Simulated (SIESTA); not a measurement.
## Energy of ZrO2 along an even scaling of the cell

System: ZrO2 (P2₁/c, 12 atoms in the cell).
Method: Kohn-Sham DFT of a periodic cell, PBE, SG15 1.2, converted to PSML, no spin polarisation (SIESTA 5.4.2).

The 7 runs differ only in the geometry, by an even scaling of the cell at fixed fractional positions. The structure derives from an entry of the Crystallography Open Database.

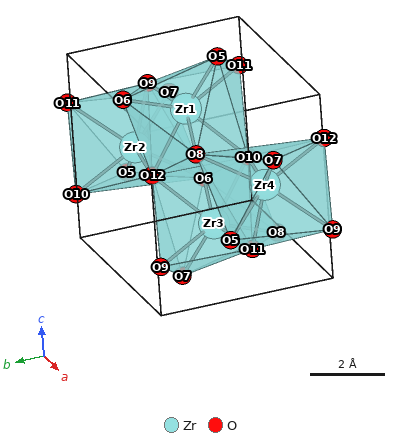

Figure 1. The structure of run 4 (polyhedral view of the cell of the calculation, seen at an oblique angle; polyhedra are completed across the faces of the cell; atoms are numbered from 1 in the order of the input). An atom can appear more than once, as a periodic image.

**Input of run 4**
```
SystemName                      ZrO2
SystemLabel                     ZrO2
NumberOfSpecies                 2
NumberOfAtoms                   12
%block ChemicalSpeciesLabel
  1  40 Zr
  2   8 O
%endblock ChemicalSpeciesLabel

LatticeConstant                 1.0 Ang
%block LatticeVectors
     5.1487000000     0.0000000000     0.0000000000
     0.0000000000     5.2023000000     0.0000000000
    -0.8477618041     0.0000000000     5.2551587544
%endblock LatticeVectors
AtomicCoordinatesFormat         Fractional
%block AtomicCoordinatesAndAtomicSpecies
     0.2762000000     0.4603000000     0.7090000000  1  Zr
     0.7238000000     0.9603000000     0.7910000000  1  Zr
     0.7238000000     0.5397000000     0.2910000000  1  Zr
     0.2762000000     0.0397000000     0.2090000000  1  Zr
     0.0694000000     0.1685000000     0.8463000000  2  O
     0.9306000000     0.6685000000     0.6537000000  2  O
     0.9306000000     0.8315000000     0.1537000000  2  O
     0.0694000000     0.3315000000     0.3463000000  2  O
     0.4490000000     0.7441000000     0.9792000000  2  O
     0.5510000000     0.2441000000     0.5208000000  2  O
     0.5510000000     0.2559000000     0.0208000000  2  O
     0.4490000000     0.7559000000     0.4792000000  2  O
%endblock AtomicCoordinatesAndAtomicSpecies

%block kgrid.MonkhorstPack
    4   0   0  0.0
    0   4   0  0.0
    0   0   4  0.0
%endblock kgrid.MonkhorstPack
XC.Functional                   GGA
XC.Authors                      PBE
PAO.BasisSize                   DZP
PAO.EnergyShift                 0.003 Ry
Mesh.Cutoff                     800 Ry
OccupationFunction              FD
ElectronicTemperature           0.05 eV
MaxSCFIterations                120
SCF.MustConverge                false
SCF.Mixer.Method                Pulay
SCF.Mixer.Weight                0.25
SCF.Mixer.History               8
SCF.DM.Tolerance                5.0e-05
SCF.H.Tolerance                 1.0e-03 eV
WriteForces                     true
Charge.Mulliken                 end
%block PAO.Basis
  Zr 5
  n=4 0 2
    3.490 0.000
  n=5 0 2
    7.535 0.000
  n=4 1 2
    4.057 0.000
  n=5 1 1
    7.535
  n=4 2 2
    7.067 0.000
%endblock PAO.Basis
```

Command:
```bash
siesta < ZrO2.fdf > ZrO2.out 2>&1
```

Run 2 differs from it as follows:
```diff
-     5.1487000000     0.0000000000     0.0000000000
-     0.0000000000     5.2023000000     0.0000000000
-    -0.8477618041     0.0000000000     5.2551587544
+     5.0791144428     0.0000000000     0.0000000000
+     0.0000000000     5.1319900297     0.0000000000
+    -0.8363041590     0.0000000000     5.1841343890
```

**Results, with one run withheld**

```tsv
run	volume per atom (Å³)	free energy per atom, from the lowest run given (meV)	pressure (GPa)	gap on the mesh (eV)
1	11.026	101.03	28.81	3.67
2	11.261	?	?	?
3	11.495	36.20	15.97	3.52
4	11.730	16.74	10.64	3.45
5	11.965	4.87	5.59	3.39
6	12.199	0.00	1.16	3.32
7	12.434	1.21	−2.84	3.25
```

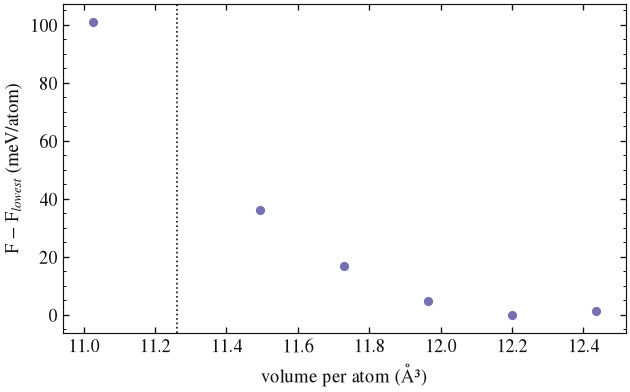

Figure 2. Free energy per atom of the runs given; the dotted line marks run 2.

What should run 2 give?

A cubic polynomial in V^(−2/3) (the Birch–Murnaghan form), fitted to the 6 runs given, misses them by at most 0.04 meV per atom. With x = V^(−2/3) − 0.19301 Å⁻², it reads F = 12.844 + 5264.9 x + 5.2877e+05 x² + 2.1469e+05 x³ (meV per atom). At run 2 it gives 63.91 meV per atom, and the run itself gives 63.88. The slope of the fit gives a pressure −dF/dV of 22.03 GPa there, and the run prints 22.00 GPa. The fit has its minimum at 12.266 Å³ per atom, where V d²F/dV² gives 216 GPa. Cell shape and fractional positions are held, so this is the stiffness under even scaling; the relaxed bulk modulus wasn't computed. The gap on the mesh goes, without turning, from 3.67 eV in run 1 to 3.25 eV in run 7; run 2 has 3.60 eV. These are gaps of this functional on this mesh, which can miss the band edges; they aren't the measured gap.

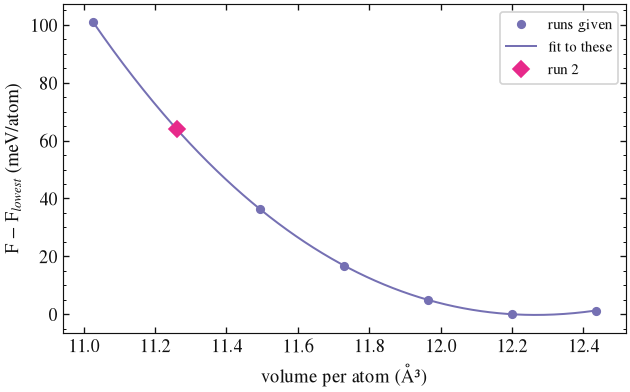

Figure 3. The fit and the withheld run.

**Some lines of the output (run 2)**
```
[...]
outcell: Cell volume (Ang**3)        :    135.1295
stepf: Fermi-Dirac step function
siesta: Etot    =     -8614.709844
siesta: FreeEng =     -8614.709844
        iscf     Eharris(eV)        E_KS(eV)     FreeEng(eV)     dDmax    Ef(eV) dHmax(eV)
siesta: E_KS(eV) =            -8661.4915
siesta: E_KS - E_eggbox =     -8661.4915
siesta: Etot    =     -8661.491505
siesta: FreeEng =     -8661.491505
siesta:         Fermi =      -4.133589
siesta: Cell volume =        135.129464 Ang**3
    Orbital volume contribution        =           7.183863 eV
```

Notes: Points of doubt noted for this run: mulliken charges of long orbitals. With a small basis of atomic orbitals these values can differ much from converged plane-wave results.

Cost: 7 timed runs behind this (PBE single point; inputs of 12 atoms) needed 4.4 to 6.1 min of wall time each (median 4.7 min), on one thread of Intel Xeon Platinum 8259CL (Skylake/Cascade Lake). Launch command of the longest: `siesta ZrO2.fdf > ZrO2.out 2>&1`. The hosts were shared, so the times are rough.
